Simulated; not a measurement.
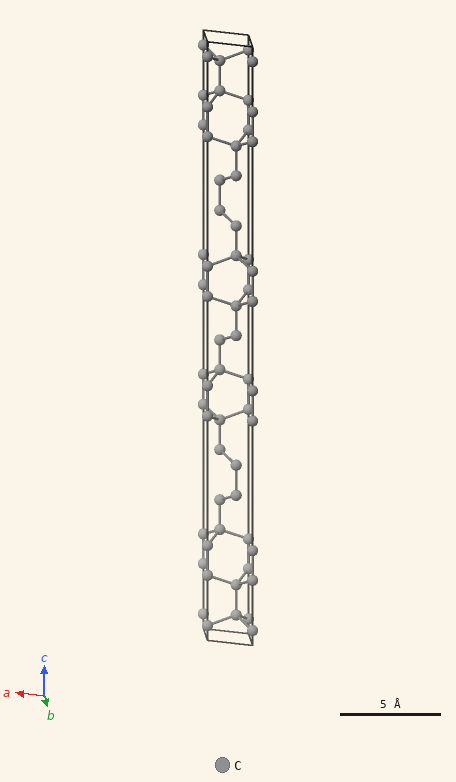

Figure 1. The structure as given in the input (ball-and-stick view of the cell 3 times as large as that of the calculation, set on its symmetry axes, seen at an oblique angle). An atom can appear more than once, as a periodic image. Near neighbours in the periodic cell (some may lie outside the picture): C has 4 C at 1.54 to 1.56 Å.

## C: single-point calculation

C (R-3m, 10 atoms in the cell), computed with DFT, PBEsol, plane waves, PAW, no spin polarisation.

The structure derives from an entry of the Crystallography Open Database.

The program's output
```
Warning: scf.convergence.dr2_threshold = 1e-5 eV is looser than this run's default, which is 1e-7 eV or tighter. The error in the forces grows as the threshold's square root, so leave the key out unless less accurate forces are enough
Warning: output.stress: scf.convergence.dr2_threshold = 1e-5 eV is looser than the 1e-9 eV advised for a printed stress (1e-10 eV for each atom of the cell: 10). What an SCF threshold leaves in a stress goes as its square root, and in the free energy as the threshold itself, and one threshold admits the most on a small cell: of the crystals measured, under no hybrid functional and no lock of the moments, on runs that ended without the residual-converged pass, on stresses that held no estimate of that error, the worst erred by over 100 MPa in a component at 1e-7 eV an atom and by under 5 at 1e-10. Set scf.convergence.dr2_threshold to 1e-9 eV or tighter. The threshold is an SCF's pass mark: one that does not reach it within its budget of iterations ends unconverged, or closes short of it on a stop that the run arms, and scf.convergence.dr2_threshold's page says what that costs each kind of run
basis.fft_grid_basis auto: the FFT boxes are laid along the combinations [[1, 0, -1], [0, 1, -1], [0, 0, 1]] of the cell's own vectors, 2.507, 2.507 and 10.418 Å long. The dense box has 18×18×72 points. Along the cell's own vectors, as sized, it would have 72×72×72, 16.00 times as many. Of the 12 symmetry operations that the crystal satisfies within crystal.symmetry.tolerance (time reversal apart; of a slab, those that keep its plane) the dense box along the cell's own vectors carries 12, and the one as laid loses 8 of those. basis.fft_grid_basis: typed keeps the cell's own vectors: state it where this run's energies or levels are differenced outside the engine with another run's, or held beside a run that keeps those vectors.
Engine: dft, x86_64-unknown-linux-gnu
Pseudopotentials: kind: paw
Pseudopotential: C, paw, valence charge 4, recommended cutoff 420 eV (normal), C.paw
Functional definition: PBEsol
  exchange = pbesol_x
  correlation = pbesol_c
Crystal: 10 atoms, lattice volume = 56.146 Å³
Basis set: ecut = 420 eV, 1109 PW (Γ), FFT grids on a1−a3, a2−a3, a3, exchange–correlation on 36×36×144 points (8 copies of the dense FFT grid, shifted against one another)
Bands: 30, of which v1, the nominal top of the filled ones, is band 20 counted from 1 (19 counted from 0)
Symmetry: 12 space group operations
Space group: R-3m (ITA 166), of the structure as read, at distance tolerance 3.8e-5 Å
k-points: 189 of 1728
Non-local potential: C, projectors of the file, l = 0: 2, l = 1: 2, l = 2: 1
PAW form: soft (Blöchl's): semilocal exchange-correlation on the pseudo side does not see the compensation charge
PAW frozen core: C, regenerated for the run's functional, and the local potential with it (the file was generated under x = pbe(κ = 0.804, μ = 0.2195149727645171), c = pbe(β = 0.06672455060314922))
PAW one-centre angular grid: C, 110 points (default); XC on 64 Gauss nodes
Initial density: superposition of atomic densities (neutral atoms: chi_scale 0, normalization atom), corrected by the library's trained network
Initial wavefunctions: pseudopotential atomic-orbital guess
Functional: x = pbesol(κ = 0.804, μ = 0.12345679012345678), c = pbesol(β = 0.046)
SCF iter   1: F=—  HF=-2466.621585 eV  |F-HF|=—  |Δ(HF+E_count)|=         —  Δρ=7.01e-3  dr2=2.41e-2  ethr=1.77e-3  ⟨swp⟩=6.1  Hψ=26637  notcnv=0  defer=29
preconditioner: auto → none  [insulator: Δε(μ)=4.357 eV  Ē_g=17.078 eV  σ=0.020 eV  W_gap=1.00  n_scr=8 (ndim 8)  ℏωp=31.3 eV  f_vac=0.000  D(μ)=0.00/eV (n_scr^D=0)  ε∞_Penn≈4.4]
SCF iter   2: F=—  HF=-2466.614137 eV  |F-HF|=—  |Δ(HF+E_count)|=   7.45e-3  Δρ=2.71e-3  dr2=3.11e-3  ethr=6.02e-5  ⟨swp⟩=2.8  Hψ=12096  notcnv=0  defer=659
SCF iter   3: F=—  HF=-2466.613336 eV  |F-HF|=—  |Δ(HF+E_count)|=   8.01e-4  Δρ=4.59e-4  dr2=1.80e-4  ethr=7.79e-6  ⟨swp⟩=2.5  Hψ=9534  notcnv=0  defer=470
automatic band count: iteration 3 solves 29 bands in place of 30: the levels show a gap, and the empty bands left out lie too high to hold charge; the band table lists the bands solved (type scf.n_extra_bands for more)
iter 4 did not close the SCF: its close was put off for the readings that it lacked (scf_convergence_deferred on its scf_iter line)
SCF iter   4: F=-2466.613301 eV  HF=-2466.613299 eV  |F-HF|=2.09e-6  |Δ(HF+E_count)|=   3.75e-5  Δρ=1.53e-4  dr2=4.01e-6  ethr=4.49e-7  ⟨swp⟩=2.0  Hψ=7370  notcnv=0  defer=470
iter 5 did not close the SCF: its close was put off for the readings that it lacked (scf_convergence_deferred on its scf_iter line)
SCF iter   5: F=-2466.613301 eV  HF=-2466.613301 eV  |F-HF|=2.26e-8  |Δ(HF+E_count)|=   2.64e-6  Δρ=1.38e-5  dr2=6.50e-8  ethr=1.00e-8  ⟨swp⟩=2.8  Hψ=8866  notcnv=0  defer=470
SCF iter   6: F=-2466.613301 eV  HF=-2466.613301 eV  |F-HF|=5.83e-10  |Δ(HF+E_count)|=  2.92e-10  Δρ=3.58e-6  dr2=2.40e-9  ethr=1.63e-10  ⟨swp⟩=4.9  Hψ=18175  notcnv=0
SCF 1 converged in 6 iterations: F = -2466.613301 eV  dr2 = 2.40e-9
  greatest PAW one-centre occupation: 0.644 electrons in one spin orbital (limit 2), on the C atom at site 3 (counted from 0), in its partial waves of l = 0
```

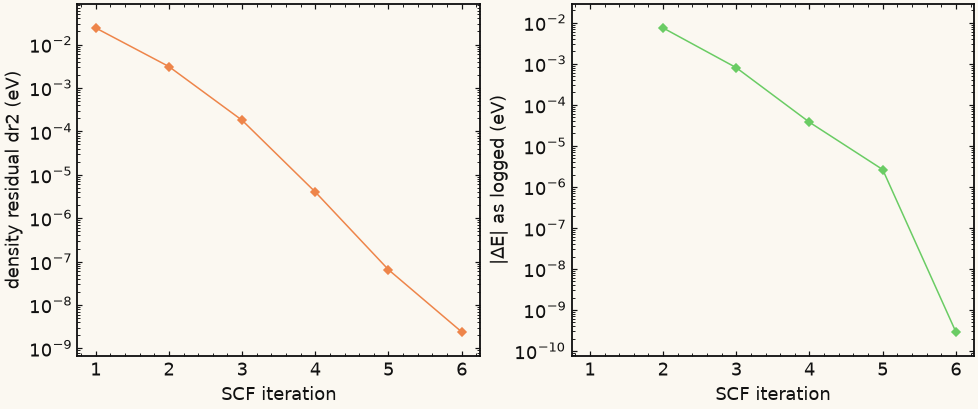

Figure 2. Convergence of the self-consistent field: density residual dr2 and size of the energy change against the SCF iteration. The residual falls at every step.

```
SCF converged after 6 iterations
Free energy (F): -2466.613301 eV
Harris-Foulkes:  -2466.613301 eV  (|F-HF|=5.83e-10)
Internal energy: -2466.613301 eV  (E = F + TS)
E sigma→0 (E₀):  -2466.613301 eV
Fermi energy:    15.775868 eV
--- Per-component energies (eV) ---
  E_band       = 176.128011
  E_kinetic    = 923.035574
  E_local      = -606.470703  (includes V_loc(G=0)·N_el)
  E_nonlocal   = 267.596510
  E_hartree    = 131.771153
  E_xc         = -484.587903
  E_vxc        = -603.462353  (∫ρ·V_xc dr)
  E_paw        = -953.569126  (= ΣΔE_a)
  E_vpaw       = -68.113249  (= ΣTr[D̂ρ^β])
  E_aug_tail   = 0.000088  (compensation charges beyond the density's cutoff)
  E_ewald      = -1744.599899
  E_core_change = 0.211005  (= ΣΔE_core)
  E_smearing   = -0.000000  (= −TS)
  E_closure    = -0.000000  (closes the sum)
  Σ components = -2466.613301   (vs F -2466.613301, Δ=0.00e0)
--- Forces (eV/Å), atoms counted from 1 ---
  atom   1  C     -0.00000000    -0.00000000    -0.00020845
  atom   2  C      0.00000000     0.00000000     0.00020845
  atom   3  C     -0.00000000    -0.00000000    -0.00000427
  atom   4  C      0.00000000     0.00000000     0.00000427
  atom   5  C      0.00000000     0.00000000     0.00017691
  atom   6  C     -0.00000000    -0.00000000    -0.00017691
  atom   7  C      0.00000000    -0.00000000    -0.00018760
  atom   8  C     -0.00000000     0.00000000     0.00018760
  atom   9  C      0.00000000     0.00000000     0.00019251
  atom  10  C     -0.00000000    -0.00000000    -0.00019251
  max |Σ_I F_I| component: 9.25e-18 eV/Å
--- Stress (GPa, compression-positive) ---
       -0.002266       0.000000       0.000000
        0.000000      -0.002266       0.000000
        0.000000       0.000000       0.001469
  P = ⅓ Tr σ = -0.0010 GPa (-0.010 kbar)
--- Band table (eV; the first three rows and the last of 189) ---
  k-point 0: bands = ["-8.1967", "-7.1306", "-7.0585", "-3.9332", "-3.9130", "1.8571", "1.8836", "8.4409", "8.4797", "10.8132", "10.8132", "10.8289", "10.8289", "12.1765", "12.1765", "12.2671", "12.2671", "13.3927", "13.5840", "13.5840", "18.9056", "18.9056", "19.0516", "20.3423", "20.3423", "20.7991", "20.7991", "20.9876", "21.3424"]
  k-point 1: bands = ["-8.0226", "-6.9927", "-6.8517", "-3.8692", "-3.6500", "1.8578", "2.1765", "8.3201", "8.6918", "9.8838", "10.0602", "10.4057", "10.4899", "11.2406", "11.6488", "11.8292", "12.0141", "12.8336", "13.1300", "13.3090", "19.0288", "19.3084", "19.3558", "20.1392", "20.7638", "20.8163", "21.2291", "21.4071", "21.7903"]
  k-point 2: bands = ["-7.5021", "-6.5328", "-6.2817", "-3.4872", "-3.0570", "2.1354", "2.7484", "7.7640", "8.1016", "8.2470", "8.8973", "9.3239", "9.5526", "9.6698", "10.0900", "11.0660", "11.1122", "11.3215", "12.4625", "12.6309", "18.8541", "19.3805", "19.9788", "20.2395", "20.7062", "21.4486", "21.9723", "22.3018", "22.3339"]
  k-point 188: bands = ["-7.9359", "-7.9042", "-5.7711", "-5.7073", "-2.3928", "-0.1203", "4.9934", "5.0630", "10.6280", "10.6280", "11.3508", "11.3508", "11.4081", "11.4081", "11.6927", "11.7099", "13.1062", "13.1062", "13.1540", "13.1540", "19.3982", "19.3982", "19.5021", "19.5021", "19.9514", "20.0139", "21.3207", "21.3207", "21.6579"]
```

The run was set up as follows.

The input
```yaml
crystal:
  lattice:
    - [1.2534231687, 0.7236642039, 10.3165783492]
    - [-1.2534231687, 0.7236642039, 10.3165783492]
    - [0.0, -1.4473284077, 10.3165783492]
  atoms:
    - { symbol: C, position: [0.0248215789, 0.0248215789, 0.0248215789] }
    - { symbol: C, position: [0.9751784211, 0.9751784211, 0.9751784211] }
    - { symbol: C, position: [0.1086886328, 0.1086886328, 0.1086886328] }
    - { symbol: C, position: [0.8913113672, 0.8913113672, 0.8913113672] }
    - { symbol: C, position: [0.158365367, 0.158365367, 0.158365367] }
    - { symbol: C, position: [0.841634633, 0.841634633, 0.841634633] }
    - { symbol: C, position: [0.374863656, 0.374863656, 0.374863656] }
    - { symbol: C, position: [0.625136344, 0.625136344, 0.625136344] }
    - { symbol: C, position: [0.4253184939, 0.4253184939, 0.4253184939] }
    - { symbol: C, position: [0.5746815061, 0.5746815061, 0.5746815061] }
basis:
  ecutwfc: 420
kpoints:
  mp_grid: { grid: [12, 12, 12] }
hamiltonian:
  xc: pbesol
scf:
  occupations: { method: gaussian, width: 0.02 }
  convergence: { dr2_threshold: 1.0e-05 }
output:
  forces: true
  eigenvalues: true
  stress: true
```

Run as:
```bash
dft run input.yaml --threads 2 --pin off --max-ram 5120MiB --backend cpu --events-out ev --progress --plain --runs-dir out
```

Results in brief

```json
{"quantity": "outcome", "value": "converged"}
{"quantity": "space group (tolerance 0.01 Å)", "value": "R-3m (166)"}
{"quantity": "electrons treated", "value": "40"}
{"quantity": "free energy", "value": "−2466.6133 eV"}
{"quantity": "Fermi energy", "value": "15.776 eV"}
{"quantity": "gap on the k-point mesh", "value": "4.38 eV"}
{"quantity": "pressure", "value": "0.00 GPa"}
{"quantity": "largest force (length of the vector)", "value": "under 0.001 eV/Å"}
{"quantity": "hardware", "value": "2 threads of Intel Xeon (Granite Rapids), 32 GiB of memory available, shared host"}
{"quantity": "wall time", "value": "3.9 s (CPU time 7.6 s)"}
{"quantity": "peak memory", "value": "0.53 GiB"}
```

Notes

Settings noted for this run: scf.convergence.dr2_threshold set to 1e-05. These settings are looser than, or depart from, a standard set-up, so the numbers are not reference values for this system. Warnings of the run: the SCF threshold is loose for the printed forces; the SCF threshold is looser than advised for the printed stress. The mesh needn't hold the band edges, so the true gap of this method can differ.
